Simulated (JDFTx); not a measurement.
# Geometry relaxation, with input and output: CrBr2 (part 1 of 4)

System: CrBr2 (C2/m, 3 atoms in the cell).
Method: Kohn-Sham DFT of a periodic cell, PBEsol, PseudoDojo-SR-PBEsol-0.4.1-standard, spin-polarised (JDFTx 1.7.0 (patched build)).

The structure derives from a Materials Project entry.

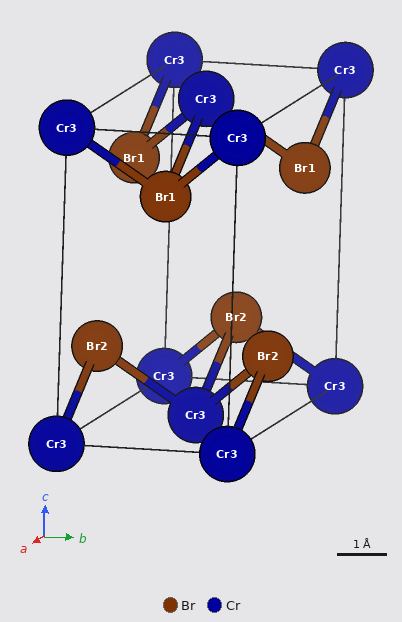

**Figure 1.** The structure as given in the input (ball-and-stick view of the cell 2 times as large as that of the calculation, set on its symmetry axes, seen slightly off an axis; atoms are numbered from 1 in the order of the input). Near neighbours in the crystal (not all of them lie inside the picture): Br has 3 Cr at 2.55 to 3.20 Å; Cr has 6 Br at 2.55 to 3.20 Å.

## Input
```
lattice \
    7.0763988374     7.0763988374    -1.3735417645 \
   -3.4601924691     3.4601924691     0.0000000000 \
    0.0000000000     0.0000000000    12.2188670766
coords-type Cartesian
ion Br     3.9600955433     0.0000000000     9.3690851461 1
ion Br     8.8191603670     0.0000000000     2.8497819305 1
ion Cr     0.0000000000     0.0000000000     0.0000000000 1

ion-species pseudo/Br.upf
ion-species pseudo/Cr.upf
elec-cutoff 47 376
elec-ex-corr gga-PBEsol
kpoint-folding 3 3 2
elec-smearing Fermi 0.0018374661
elec-n-bands 22
spintype z-spin
initial-magnetic-moments Cr 3
elec-initial-magnetization 3 no
electronic-SCF nIterations 100 energyDiffThreshold 1e-09
electronic-minimize nIterations 30 energyDiffThreshold 1e-7
forces-output-coords Cartesian
lattice-minimize nIterations 40 energyDiffThreshold 1e-6

dump-name run.$VAR
dump End Ecomponents EigStats BandEigs Kpoints Forces Stress ElecDensity Dtot
```

Hardware: 2 threads of Arm Neoverse V1, 24 GiB of memory available, shared host.

Launched with:
```bash
jdftx -c 2 -i CrBr2.in -o CrBr2.out
```

## The program's output
```
*************** JDFTx 1.7.0 (patched build) ***************

Input parsed successfully to the following command list (including defaults):
[... the input with its defaults ...]

---------- Setting up symmetries ----------

Non-trivial transmission matrix:
[   1   0   0  ]
[  -1   1   0  ]
[   0   0   1  ]
with reduced lattice vectors:
[      0.000000      7.076399     -1.373542  ]
[     -6.920385      3.460192      0.000000  ]
[      0.000000      0.000000     12.218867  ]

Found 4 point-group symmetries of the bravais lattice
Found 4 space-group symmetries with basis
Applied RMS atom displacement 0 bohrs to make symmetries exact.

---------- Initializing the Grid ----------
R =
[       7.0764       7.0764     -1.37354  ]
[     -3.46019      3.46019            0  ]
[            0            0      12.2189  ]
unit cell volume = 598.375
G =
[   0.443954  -0.907924  0.0499055  ]
[   0.443954   0.907924  0.0499055  ]
[         -0          0    0.51422  ]
Minimum fftbox size, Smin = [  72  72  108  ]
Chosen fftbox size, S = [  72  72  108  ]

---------- Initializing tighter grid for wavefunction operations ----------
R =
[       7.0764       7.0764     -1.37354  ]
[     -3.46019      3.46019            0  ]
[            0            0      12.2189  ]
unit cell volume = 598.375
G =
[   0.443954  -0.907924  0.0499055  ]
[   0.443954   0.907924  0.0499055  ]
[         -0          0    0.51422  ]
Minimum fftbox size, Smin = [  52  52  76  ]
Chosen fftbox size, S = [  54  54  80  ]

---------- Exchange Correlation functional ----------
Initalized PBEsol GGA exchange.
Initalized PBEsol GGA correlation.

---------- Setting up pseudopotentials ----------
Width of ionic core gaussian charges (only for fluid interactions / plotting) set to 0

Reading pseudopotential file 'pseudo/Br.upf':
  'Br' pseudopotential, 'PBESOL' functional
  Generated using ONCVPSP code by D. R. Hamann
  7 valence electrons, 2 orbitals, 6 projectors, 1001 radial grid points, with lMax = 2
    4S    l: 0   occupation:  2.0   eigenvalue: -0.739906
    4P    l: 1   occupation:  5.0   eigenvalue: -0.288675
  Core radius for overlap checks: 1.88 bohrs.

Reading pseudopotential file 'pseudo/Cr.upf':
  'Cr' pseudopotential, 'PBESOL' functional
  Generated using ONCVPSP code by D. R. Hamann
  14 valence electrons, 4 orbitals, 6 projectors, 1001 radial grid points, with lMax = 2
    3S    l: 0   occupation:  2.0   eigenvalue: -2.711048
    3P    l: 1   occupation:  6.0   eigenvalue: -1.666113
    3D    l: 2   occupation:  5.0   eigenvalue: -0.107633
    4S    l: 0   occupation:  1.0   eigenvalue: -0.147586
  Core radius for overlap checks: 1.64 bohrs.

Initialized 2 species with 3 total atoms.

Folded 1 k-points by 3x3x2 to 18 k-points.

---------- Setting up k-points, bands, fillings ----------
Reduced to 8 k-points under symmetry.
Computing the number of bands and number of electrons
Calculating initial fillings.
nElectrons:  28.000000   nBands: 22   nStates: 16

----- Setting up reduced wavefunction bases (one per k-point) -----
average nbasis = 9210.944 , ideal nbasis = 9209.038

---------- Setting up ewald sum ----------
Optimum gaussian width for ewald sums = 2.801082 bohr.
Real space sum over 1521 unit cells with max indices [  6  6  4  ]
Reciprocal space sum over 2873 terms with max indices [  6  6  8  ]

---------- Allocating electronic variables ----------
Initializing wave functions:  linear combination of atomic orbitals
Note: number of bands (22) exceeds available atomic orbitals (18)
Br pseudo-atom occupations:   s ( 2 )  p ( 5 )
Cr (M=3) pseudo-atom majority spin occupations:   s ( 1 1 )  p ( 3 )  d ( 3.5 )
Cr (M=3) pseudo-atom minority spin occupations:   s ( 1 1 )  p ( 3 )  d ( 0.5 )
	FillingsUpdate:  mu: +0.145425330  nElectrons: 28.000000  magneticMoment: [ Abs: 0.49152  Tot: +0.20781 ]
LCAOMinimize: Iter:   0  F: -103.8815459597001762  |grad|_K:  8.203e-02  alpha:  1.000e+00
	FillingsUpdate:  mu: +1.213858459  nElectrons: 28.000000  magneticMoment: [ Abs: 0.42722  Tot: +0.39389 ]
LCAOMinimize: Iter:   1  F: -106.4908199942221358  |grad|_K:  5.601e-02  alpha:  4.799e-01  linmin:  1.939e-01  cgtest: -9.591e-01
LCAOMinimize: 	Bad step direction: g.d > 0.
[... 36 lines of inner loops ...]
LCAOMinimize: Iter:  14  F: -113.4507787237523075  |grad|_K:  4.488e-06  alpha:  9.860e-01  linmin: -3.330e-04  cgtest:  3.894e-04
	FillingsUpdate:  mu: +0.169692549  nElectrons: 28.000000  magneticMoment: [ Abs: 4.15916  Tot: +4.00000 ]
LCAOMinimize: Iter:  15  F: -113.4507787463617206  |grad|_K:  1.048e-06  alpha:  2.894e-01  linmin: -6.263e-04  cgtest:  7.990e-04
LCAOMinimize: Converged (|Delta F|<1.000000e-06 for 2 iters).

--------- Lattice Minimization ---------

-------- Electronic minimization -----------
Will mix electronic density at each iteration.
	FillingsUpdate:  mu: +0.169692549  nElectrons: 28.000000  magneticMoment: [ Abs: 4.15916  Tot: +4.00000 ]
	FillingsUpdate:  mu: +0.162116812  nElectrons: 28.000000  magneticMoment: [ Abs: 4.15916  Tot: +4.00000 ]
SCF: Cycle:  0   F: -113.472573595221476   dF: -2.179e-02   |Residual|: 1.266e-01   |deigs|: 1.122e-01
	FillingsUpdate:  mu: +0.182220859  nElectrons: 28.000000  magneticMoment: [ Abs: 4.24863  Tot: +4.00000 ]
SCF: Cycle:  1   F: -113.528332337427244   dF: -5.576e-02   |Residual|: 6.891e-02   |deigs|: 2.446e-02
	FillingsUpdate:  mu: +0.175249502  nElectrons: 28.000000  magneticMoment: [ Abs: 4.22286  Tot: +4.00000 ]
SCF: Cycle:  2   F: -113.531904664524191   dF: -3.572e-03   |Residual|: 2.829e-02   |deigs|: 7.595e-03
	FillingsUpdate:  mu: +0.174526741  nElectrons: 28.000000  magneticMoment: [ Abs: 4.23133  Tot: +4.00000 ]
SCF: Cycle:  3   F: -113.533358478562164   dF: -1.454e-03   |Residual|: 1.222e-02   |deigs|: 9.059e-04
	FillingsUpdate:  mu: +0.176626566  nElectrons: 28.000000  magneticMoment: [ Abs: 4.23778  Tot: +4.00000 ]
SCF: Cycle:  4   F: -113.533589969957575   dF: -2.315e-04   |Residual|: 5.601e-03   |deigs|: 2.090e-03
	FillingsUpdate:  mu: +0.177484331  nElectrons: 28.000000  magneticMoment: [ Abs: 4.23919  Tot: +4.00000 ]
SCF: Cycle:  5   F: -113.533614292505519   dF: -2.432e-05   |Residual|: 2.737e-03   |deigs|: 8.549e-04
	FillingsUpdate:  mu: +0.177545506  nElectrons: 28.000000  magneticMoment: [ Abs: 4.23971  Tot: +4.00000 ]
SCF: Cycle:  6   F: -113.533621705259776   dF: -7.413e-06   |Residual|: 1.394e-03   |deigs|: 2.186e-04
	FillingsUpdate:  mu: +0.177684312  nElectrons: 28.000000  magneticMoment: [ Abs: 4.23977  Tot: +4.00000 ]
SCF: Cycle:  7   F: -113.533626172610113   dF: -4.467e-06   |Residual|: 8.005e-04   |deigs|: 2.265e-04
	FillingsUpdate:  mu: +0.177893920  nElectrons: 28.000000  magneticMoment: [ Abs: 4.23964  Tot: +4.00000 ]
SCF: Cycle:  8   F: -113.533627395478788   dF: -1.223e-06   |Residual|: 2.826e-04   |deigs|: 1.917e-04
	FillingsUpdate:  mu: +0.177975196  nElectrons: 28.000000  magneticMoment: [ Abs: 4.23926  Tot: +4.00000 ]
SCF: Cycle:  9   F: -113.533627531498382   dF: -1.360e-07   |Residual|: 1.366e-04   |deigs|: 8.078e-05
	FillingsUpdate:  mu: +0.177965770  nElectrons: 28.000000  magneticMoment: [ Abs: 4.23918  Tot: +4.00000 ]
SCF: Cycle: 10   F: -113.533627579189073   dF: -4.769e-08   |Residual|: 5.109e-05   |deigs|: 7.293e-05
	FillingsUpdate:  mu: +0.177960229  nElectrons: 28.000000  magneticMoment: [ Abs: 4.23918  Tot: +4.00000 ]
SCF: Cycle: 11   F: -113.533627589693140   dF: -1.050e-08   |Residual|: 2.732e-05   |deigs|: 7.032e-05
	FillingsUpdate:  mu: +0.177961115  nElectrons: 28.000000  magneticMoment: [ Abs: 4.23915  Tot: +4.00000 ]
SCF: Cycle: 12   F: -113.533627593168603   dF: -3.475e-09   |Residual|: 1.298e-05   |deigs|: 7.654e-05
	FillingsUpdate:  mu: +0.177962553  nElectrons: 28.000000  magneticMoment: [ Abs: 4.23912  Tot: +4.00000 ]
SCF: Cycle: 13   F: -113.533627594207999   dF: -1.039e-09   |Residual|: 4.954e-06   |deigs|: 5.825e-05
	FillingsUpdate:  mu: +0.177962519  nElectrons: 28.000000  magneticMoment: [ Abs: 4.23912  Tot: +4.00000 ]
SCF: Cycle: 14   F: -113.533627594512993   dF: -3.050e-10   |Residual|: 2.790e-06   |deigs|: 4.909e-05
	FillingsUpdate:  mu: +0.177962604  nElectrons: 28.000000  magneticMoment: [ Abs: 4.23911  Tot: +4.00000 ]
SCF: Cycle: 15   F: -113.533627594641743   dF: -1.288e-10   |Residual|: 1.379e-06   |deigs|: 3.741e-05
SCF: Converged (|Delta E|<1.000000e-09 for 2 iters).

Setting wave functions to eigenvectors of Hamiltonian
# Lattice vectors:
R =
[       7.0764       7.0764     -1.37354  ]
[     -3.46019      3.46019            0  ]
[            0            0      12.2189  ]
unit cell volume = 598.375

# Strain tensor in Cartesian coordinates:
[            0            0            0  ]
[            0            0            0  ]
[            0            0            0  ]

# Stress tensor in Cartesian coordinates [Eh/a0^3]:
[  5.24156e-05            0  2.25676e-05  ]
[            0  9.39508e-05            0  ]
[  2.25676e-05            0  7.23613e-05  ]

# Ionic positions in cartesian coordinates:
ion Br   3.960095543300000   0.000000000000000   9.369085146100002 1
ion Br   8.819160367000002   0.000000000000000   2.849781930500000 1
ion Cr   0.000000000000000   0.000000000000000   0.000000000000000 1

# Forces in Cartesian coordinates:
force Br   0.002316361318217  -0.000000000000000   0.007533777808000 1
force Br  -0.002316361318217   0.000000000000000  -0.007533777808000 1
force Cr   0.000000000000000  -0.000000000000000   0.000000000000000 1

# Energy components:
   Eewald =      -57.4515498990749975
       EH =       46.5637185873844004
     Eloc =     -131.5738907347968905
      Enl =       -2.5198171517425592
      Exc =      -23.4298362334255579
 Exc_core =        6.8637363777887295
       KE =       48.0140225534878624
-------------------------------------
     Etot =     -113.5336165003790114
       TS =        0.0000110942627326
-------------------------------------
        F =     -113.5336275946417430

LatticeMinimize: Iter:   0  F: -113.533627594641743  |grad|_K:  1.463e-02

#--- Lowdin population analysis ---
# oxidation-state Br -0.287 -0.287
# magnetic-moments Br -0.022 -0.022
# oxidation-state Cr +0.705
# magnetic-moments Cr +3.996

-------- Electronic minimization -----------
Will mix electronic density at each iteration.
	FillingsUpdate:  mu: +0.177962604  nElectrons: 28.000000  magneticMoment: [ Abs: 4.23131  Tot: +3.99263 ]
	FillingsUpdate:  mu: +0.179572860  nElectrons: 28.000000  magneticMoment: [ Abs: 4.23868  Tot: +4.00000 ]
SCF: Cycle:  0   F: -113.533826201376613   dF: -3.758e-06   |Residual|: 2.004e-03   |deigs|: 2.882e-05
	FillingsUpdate:  mu: +0.179138447  nElectrons: 28.000000  magneticMoment: [ Abs: 4.23694  Tot: +4.00000 ]
SCF: Cycle:  1   F: -113.533831431044661   dF: -5.230e-06   |Residual|: 7.400e-04   |deigs|: 4.611e-04
	FillingsUpdate:  mu: +0.179144354  nElectrons: 28.000000  magneticMoment: [ Abs: 4.23696  Tot: +4.00000 ]
SCF: Cycle:  2   F: -113.533831604386862   dF: -1.733e-07   |Residual|: 2.719e-04   |deigs|: 3.231e-05
	FillingsUpdate:  mu: +0.179139957  nElectrons: 28.000000  magneticMoment: [ Abs: 4.23679  Tot: +4.00000 ]
SCF: Cycle:  3   F: -113.533831672297424   dF: -6.791e-08   |Residual|: 1.128e-04   |deigs|: 1.294e-05
	FillingsUpdate:  mu: +0.179123801  nElectrons: 28.000000  magneticMoment: [ Abs: 4.23658  Tot: +4.00000 ]
SCF: Cycle:  4   F: -113.533831696619885   dF: -2.432e-08   |Residual|: 4.234e-05   |deigs|: 1.905e-05
	FillingsUpdate:  mu: +0.179121759  nElectrons: 28.000000  magneticMoment: [ Abs: 4.23654  Tot: +4.00000 ]
SCF: Cycle:  5   F: -113.533831700858372   dF: -4.238e-09   |Residual|: 2.437e-05   |deigs|: 5.761e-06
	FillingsUpdate:  mu: +0.179118828  nElectrons: 28.000000  magneticMoment: [ Abs: 4.23649  Tot: +4.00000 ]
SCF: Cycle:  6   F: -113.533831703187872   dF: -2.330e-09   |Residual|: 9.894e-06   |deigs|: 8.248e-06
	FillingsUpdate:  mu: +0.179116699  nElectrons: 28.000000  magneticMoment: [ Abs: 4.23648  Tot: +4.00000 ]
SCF: Cycle:  7   F: -113.533831703721347   dF: -5.335e-10   |Residual|: 5.250e-06   |deigs|: 5.082e-06
	FillingsUpdate:  mu: +0.179115428  nElectrons: 28.000000  magneticMoment: [ Abs: 4.23648  Tot: +4.00000 ]
SCF: Cycle:  8   F: -113.533831703875379   dF: -1.540e-10   |Residual|: 2.291e-06   |deigs|: 3.244e-06
SCF: Converged (|Delta E|<1.000000e-09 for 2 iters).

Setting wave functions to eigenvectors of Hamiltonian
LatticeMinimize: 	Wolfe criterion not satisfied: alpha: 1  (E-E0)/|gdotd0|: -0.953132  gdotd/gdotd0: 0.905562 (taking cubic step)

-------- Electronic minimization -----------
Will mix electronic density at each iteration.
	FillingsUpdate:  mu: +0.179115428  nElectrons: 28.000000  magneticMoment: [ Abs: 4.22088  Tot: +3.98527 ]
	FillingsUpdate:  mu: +0.182336999  nElectrons: 28.000000  magneticMoment: [ Abs: 4.23562  Tot: +4.00000 ]
SCF: Cycle:  0   F: -113.534156222280131   dF: -1.502e-05   |Residual|: 4.330e-03   |deigs|: 1.868e-05
	FillingsUpdate:  mu: +0.181415457  nElectrons: 28.000000  magneticMoment: [ Abs: 4.23224  Tot: +4.00000 ]
SCF: Cycle:  1   F: -113.534177660684733   dF: -2.144e-05   |Residual|: 1.657e-03   |deigs|: 9.761e-04
	FillingsUpdate:  mu: +0.181453137  nElectrons: 28.000000  magneticMoment: [ Abs: 4.23235  Tot: +4.00000 ]
SCF: Cycle:  2   F: -113.534178377310710   dF: -7.166e-07   |Residual|: 5.418e-04   |deigs|: 8.576e-05
	FillingsUpdate:  mu: +0.181465929  nElectrons: 28.000000  magneticMoment: [ Abs: 4.23197  Tot: +4.00000 ]
SCF: Cycle:  3   F: -113.534178566557102   dF: -1.892e-07   |Residual|: 2.148e-04   |deigs|: 2.659e-05
	FillingsUpdate:  mu: +0.181444260  nElectrons: 28.000000  magneticMoment: [ Abs: 4.23156  Tot: +4.00000 ]
SCF: Cycle:  4   F: -113.534178632155516   dF: -6.560e-08   |Residual|: 8.463e-05   |deigs|: 2.189e-05
	FillingsUpdate:  mu: +0.181435752  nElectrons: 28.000000  magneticMoment: [ Abs: 4.23141  Tot: +4.00000 ]
SCF: Cycle:  5   F: -113.534178646431229   dF: -1.428e-08   |Residual|: 4.655e-05   |deigs|: 9.219e-06
	FillingsUpdate:  mu: +0.181432829  nElectrons: 28.000000  magneticMoment: [ Abs: 4.23130  Tot: +4.00000 ]
SCF: Cycle:  6   F: -113.534178651758253   dF: -5.327e-09   |Residual|: 1.720e-05   |deigs|: 4.671e-06
	FillingsUpdate:  mu: +0.181430682  nElectrons: 28.000000  magneticMoment: [ Abs: 4.23129  Tot: +4.00000 ]
SCF: Cycle:  7   F: -113.534178653249043   dF: -1.491e-09   |Residual|: 1.014e-05   |deigs|: 3.210e-06
	FillingsUpdate:  mu: +0.181427900  nElectrons: 28.000000  magneticMoment: [ Abs: 4.23129  Tot: +4.00000 ]
SCF: Cycle:  8   F: -113.534178653676477   dF: -4.274e-10   |Residual|: 4.340e-06   |deigs|: 3.408e-06
	FillingsUpdate:  mu: +0.181427700  nElectrons: 28.000000  magneticMoment: [ Abs: 4.23129  Tot: +4.00000 ]
SCF: Cycle:  9   F: -113.534178653797952   dF: -1.215e-10   |Residual|: 2.179e-06   |deigs|: 1.951e-06
SCF: Converged (|Delta E|<1.000000e-09 for 2 iters).

Setting wave functions to eigenvectors of Hamiltonian
# Lattice vectors:
R =
[      7.06703      7.06703     -1.37869  ]
[     -3.45198      3.45198            0  ]
[  -0.00403433  -0.00403433      12.1973  ]
unit cell volume = 595.074

# Strain tensor in Cartesian coordinates:
[  -0.00132461            0 -0.000570111  ]
[            0  -0.00237383            0  ]
[ -0.000570111            0  -0.00182849  ]

# Stress tensor in Cartesian coordinates [Eh/a0^3]:
[  4.20596e-05            0  1.29171e-05  ]
[            0  7.32433e-05            0  ]
[  1.29171e-05            0  5.08847e-05  ]

# Ionic positions in cartesian coordinates:
ion Br   3.956440442757082   0.000000000000000   9.372262311081267 1
ion Br   8.798921827826991  -0.000000000000000   2.816977147177702 1
ion Cr   0.000000000000000  -0.000000000000000   0.000000000000000 1

# Forces in Cartesian coordinates:
force Br   0.001310236543576   0.000000000000000   0.005282085858329 1
force Br  -0.001310236543576  -0.000000000000000  -0.005282085858329 1
force Cr   0.000000000000000   0.000000000000000   0.000000000000000 1

# Energy components:
   Eewald =      -57.2823944617712968
       EH =       46.7820504956964527
     Eloc =     -131.9720897879413997
      Enl =       -2.5137318803754578
      Exc =      -23.4371741955704067
 Exc_core =        6.8637363904630044
       KE =       48.0254337726093041
-------------------------------------
     Etot =     -113.5341696668897811
       TS =        0.0000089869081718
-------------------------------------
        F =     -113.5341786537979516

LatticeMinimize: Iter:   1  F: -113.534178653797952  |grad|_K:  1.046e-02  alpha:  3.000e+00  linmin: -2.264e-01

#--- Lowdin population analysis ---
# oxidation-state Br -0.283 -0.283
# magnetic-moments Br -0.019 -0.019
# oxidation-state Cr +0.697
# magnetic-moments Cr +3.988
```
